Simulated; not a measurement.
**Energy of HfO₂ along a shift of atoms along one path**

System: HfO₂ (R-3m, 6 atoms in the cell).
Method: DFT r2SCAN, scalar-relativistic, plane waves, PAW, no spin polarisation.

The 6 runs differ only in the geometry, by a shift of atoms along one path in a fixed cell. The shift s is measured from run 4: O3 moves along the Cartesian direction (−0.58, −0.58, 0.58), and Hf1, Hf2, O4, O5 and O6 with it in fixed proportion. The structure derives from an entry of the Crystallography Open Database.

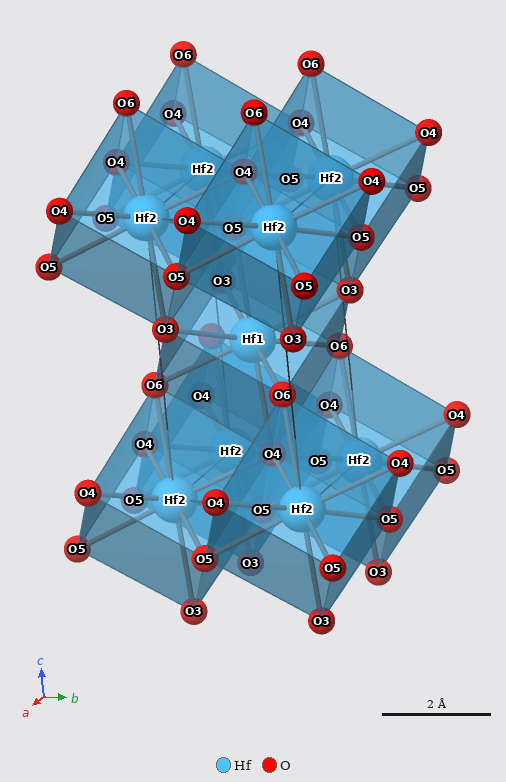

Figure 1. The structure of run 4 (polyhedral view of the cell of the calculation, seen slightly off an axis; polyhedra are completed across the faces of the cell; atoms are numbered from 1 in the order of the input). An atom can appear more than once, as a periodic image.

### Input of run 4
```yaml
crystal:
  lattice:
    - [0.0, -2.5291609878, -2.5291609878]
    - [-2.5291609878, 0.0, -2.5291609878]
    - [2.5291609878, 2.5291609878, -5.0583219756]
  atoms:
    - { symbol: Hf, position: [0.5001825328, 0.5001825328, 0.4994523938] }
    - { symbol: Hf, position: [-0.0001825328, -0.0001825328, 0.0005476062] }
    - { symbol: O, position: [0.1232879149, 0.1232879149, 0.6301362413] }
    - { symbol: O, position: [0.6267120851, 0.6267120851, 0.1198637587] }
    - { symbol: O, position: [0.3767120851, 0.3767120851, 0.8698637587] }
    - { symbol: O, position: [0.8732879149, 0.8732879149, 0.3801362413] }
basis:
  ecutwfc: 500
kpoints:
  mp_grid: { grid: [6, 6, 8] }
hamiltonian:
  xc: r2scan
scf:
  occupations: { method: gaussian, width: 0.05 }
output:
  forces: true
  stress: true
  eigenvalues: true
```

Command:
```bash
dft run input.yaml --threads 2 --pin off --max-ram 5120MiB --backend cpu --events-out ev --progress --plain --runs-dir out
```

Run 2 differs from it as follows:
```diff
-    - { symbol: Hf, position: [0.5001825328, 0.5001825328, 0.4994523938] }
-    - { symbol: Hf, position: [-0.0001825328, -0.0001825328, 0.0005476062] }
-    - { symbol: O, position: [0.1232879149, 0.1232879149, 0.6301362413] }
-    - { symbol: O, position: [0.6267120851, 0.6267120851, 0.1198637587] }
-    - { symbol: O, position: [0.3767120851, 0.3767120851, 0.8698637587] }
-    - { symbol: O, position: [0.8732879149, 0.8732879149, 0.3801362413] }
+    - { symbol: Hf, position: [0.5005475985, 0.5005475985, 0.4983571814] }
+    - { symbol: Hf, position: [-0.0005475985, -0.0005475985, 0.0016428186] }
+    - { symbol: O, position: [0.1198637446, 0.1198637446, 0.6404087238] }
+    - { symbol: O, position: [0.6301362554, 0.6301362554, 0.1095912762] }
+    - { symbol: O, position: [0.3801362554, 0.3801362554, 0.8595912762] }
+    - { symbol: O, position: [0.8698637446, 0.8698637446, 0.3904087238] }
```

### Results, with one run withheld

| run | shift s of O3 (Å) | free energy per atom, from the lowest run given (meV) | pressure (GPa) | gap on the mesh (eV) | force along the path (eV/Å) |
| --- | --- | --- | --- | --- | --- |
| 1 | −0.0750 | 59.52 | 1.61 | 4.10 | 6.929 |
| 2 | −0.0600 | ? | ? | ? | ? |
| 3 | −0.0450 | 29.79 | 0.83 | 4.20 | 4.960 |
| 4 | 0.0000 | 3.73 | 0.15 | 4.29 | 1.987 |
| 5 | 0.0150 | 0.00 | 0.05 | 4.30 | 0.994 |
| 6 | 0.0900 | 18.62 | 0.54 | 4.24 | −3.971 |

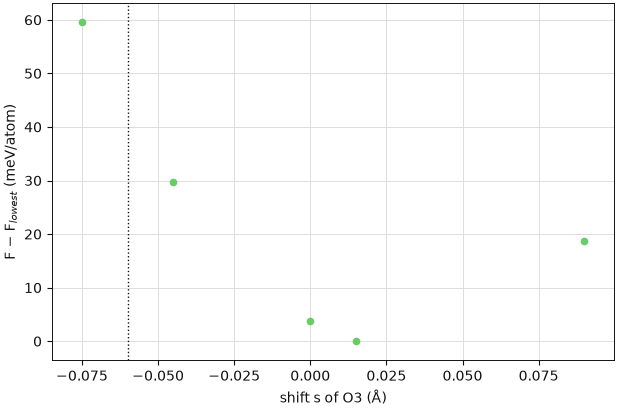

Figure 2. Free energy per atom of the runs given; the dotted line marks run 2.

What should run 2 give?

A cubic polynomial in the coordinate, fitted to the 5 runs given, misses them by under 0.01 meV per atom. With x = s + 0.0030, it reads F = 4.775 − 364.5 x + 5507.6 x² + 135.27 x³ (meV per atom). At run 2 it gives 43.42 meV per atom, and the run itself gives 43.42. The slope of the fit gives a force −dF/ds of 5.946 eV/Å along the path (summed over the atoms that move), and the printed forces give 5.946 eV/Å. The fit has its minimum at s = 0.0301 Å. The gap on the mesh lies between 4.10 eV (run 1) and 4.30 eV (run 5); run 2 has 4.16 eV. These are gaps of this functional on this mesh, which can miss the band edges; they aren't the measured gap.

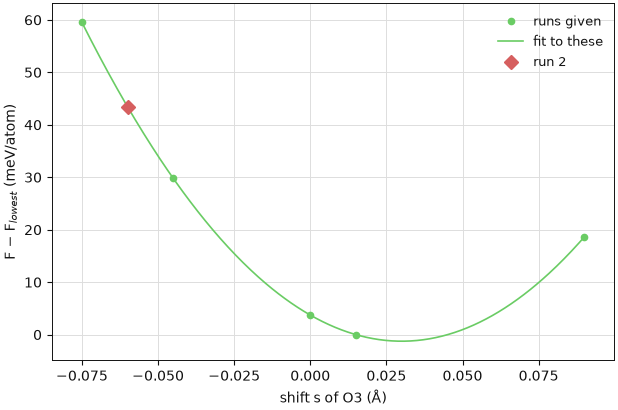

Figure 3. The fit and the withheld run.

### Output, shortened to warnings, some set-up lines, iterations and results (run 2)
```
Warning: crystal.symmetry: narrowed to the stabiliser of the k-point mesh — unitary ops 12 → 4; excluded 8 operations that carry a point of the 6×6×8 mesh (shift [0, 0, 0]) off the mesh (the run samples exactly the mesh kpoints.mp_grid names, as under crystal.symmetry.detect: false, and its converged state has the mesh's symmetry, not the crystal's; ε∞, the Born charges and the force constants of …
Basis set: ecut = 500 eV, 1701 PW (Γ), exchange–correlation on 108×108×192 points (64 copies of the dense FFT grid, shifted against one another)
Symmetry: 4 space group operations
k-points: 89 of 288
Initial density: superposition of atomic densities (neutral atoms: chi_scale 0, normalization atom), corrected by the library's trained network
[...]
SCF iter   1: F=—  HF=-33751.991195 eV  |F-HF|=—  |Δ(HF+E_count)|=         —  Δρ=1.20e-2  dr2=8.89e-2  dr2_τ=4.55e-1  ethr=1.77e-3  ⟨swp⟩=5.9  Hψ=13333  notcnv=0  defer=4
SCF iter   2: F=—  HF=-33752.114338 eV  |F-HF|=—  |Δ(HF+E_count)|=   1.23e-1  Δρ=5.97e-3  dr2=2.08e-2  dr2_τ=2.83e-3  ethr=1.17e-4  ⟨swp⟩=2.0  Hψ=8557  notcnv=0  defer=348
SCF iter   3: F=—  HF=-33752.113091 eV  |F-HF|=—  |Δ(HF+E_count)|=   1.25e-3  Δρ=3.54e-3  dr2=3.51e-3  dr2_τ=8.82e-4  ethr=2.73e-5  ⟨swp⟩=2.0  Hψ=6382  notcnv=0  defer=170
SCF iter   4: F=—  HF=-33752.113116 eV  |F-HF|=—  |Δ(HF+E_count)|=   2.50e-5  Δρ=1.19e-3  dr2=5.52e-4  dr2_τ=8.76e-5  ethr=4.62e-6  ⟨swp⟩=2.0  Hψ=4988  notcnv=0  defer=170
SCF iter   5: F=—  HF=-33752.113153 eV  |F-HF|=—  |Δ(HF+E_count)|=   3.66e-5  Δρ=2.13e-4  dr2=1.89e-5  dr2_τ=2.79e-6  ethr=7.27e-7  ⟨swp⟩=2.0  Hψ=6892  notcnv=0  defer=170
SCF iter   6: F=—  HF=-33752.113165 eV  |F-HF|=—  |Δ(HF+E_count)|=   1.18e-5  Δρ=9.75e-5  dr2=5.14e-6  dr2_τ=8.21e-7  ethr=2.49e-8  ⟨swp⟩=2.0  Hψ=6500  notcnv=0  defer=170
SCF iter   7: F=—  HF=-33752.113164 eV  |F-HF|=—  |Δ(HF+E_count)|=   3.03e-7  Δρ=2.48e-5  dr2=4.20e-7  dr2_τ=3.38e-8  ethr=6.76e-9  ⟨swp⟩=2.0  Hψ=6416  notcnv=0  defer=170
SCF iter   8: F=-33752.113165 eV  HF=-33752.113165 eV  |F-HF|=1.96e-8  |Δ(HF+E_count)|=   6.45e-8  Δρ=8.27e-6  dr2=4.78e-8  dr2_τ=6.02e-9  ethr=1.32e-10  ⟨swp⟩=9.7  Hψ=17670  …
SCF 1 converged in 8 iterations: F = -33752.113165 eV  dr2 = 4.78e-8
SCF converged after 8 iterations
Free energy (F): -33752.113165 eV
Harris-Foulkes:  -33752.113165 eV  (|F-HF|=1.96e-8)
Internal energy: -33752.113165 eV  (E = F + TS)
E sigma→0 (E₀):  -33752.113165 eV
Fermi energy:    18.011171 eV
--- Per-component energies (eV) ---
  E_band       = 62.810451
  E_kinetic    = 1550.659587
  E_local      = -11448.854179  (includes V_loc(G=0)·N_el)
  E_nonlocal   = -2304.936680
  E_hartree    = 5260.184657
  E_xc         = -862.398533
  E_vxc        = -1010.940791  (∫ρ·V_xc dr)
  E_paw        = -14542.404154  (= ΣΔE_a)
  E_vpaw       = 2701.414910  (= ΣTr[D̂ρ^β])
  E_aug_tail   = 0.004178  (compensation charges beyond the density's cutoff)
  E_vtau       = 55.090071  (kinetic-family band-sum trace: ∫τ·v_τ [+ j·A + Jᵃ·Aᵃ] dr)
  E_ewald      = -11404.883320
  E_core_change = 0.515280  (= ΣΔE_core)
  E_smearing   = -0.000000  (= −TS)
  E_closure    = 0.000000  (closes the sum)
  Σ components = -33752.113165   (vs F -33752.113165, Δ=0.00e0)
--- Forces (eV/Å), atoms counted from 1 ---
  atom   1  Hf     0.94544093     0.94544093    -0.94544254
  atom   2  Hf    -0.94544093    -0.94544093     0.94544254
  atom   3  O     -0.86464987    -0.86464987     0.86464726
  atom   4  O      0.75113507     0.75113507    -0.75112899
  atom   5  O      0.86464987     0.86464987    -0.86464726
  atom   6  O     -0.75113507    -0.75113507     0.75112899
  max |Σ_I F_I| component: 1.11e-16 eV/Å
--- Stress (GPa, compression-positive) ---
        1.191895      -0.416769       0.416922
       -0.416769       1.191895       0.416922
        0.416922       0.416922       1.191806
  P = ⅓ Tr σ = 1.1919 GPa (11.919 kbar)
```

Warnings of the run: the k-point mesh lowers the symmetry that the run can use. Spin–orbit coupling is left out, which matters for Hf.

Cost: 6 timed runs behind this (r2SCAN single point; inputs of 6 atoms) took 11 to 16 s of wall time each (median 13 s), on 2 threads of virtual AMD Turin (Zen 5). The hosts were shared, so the times are rough. The program was a development build.
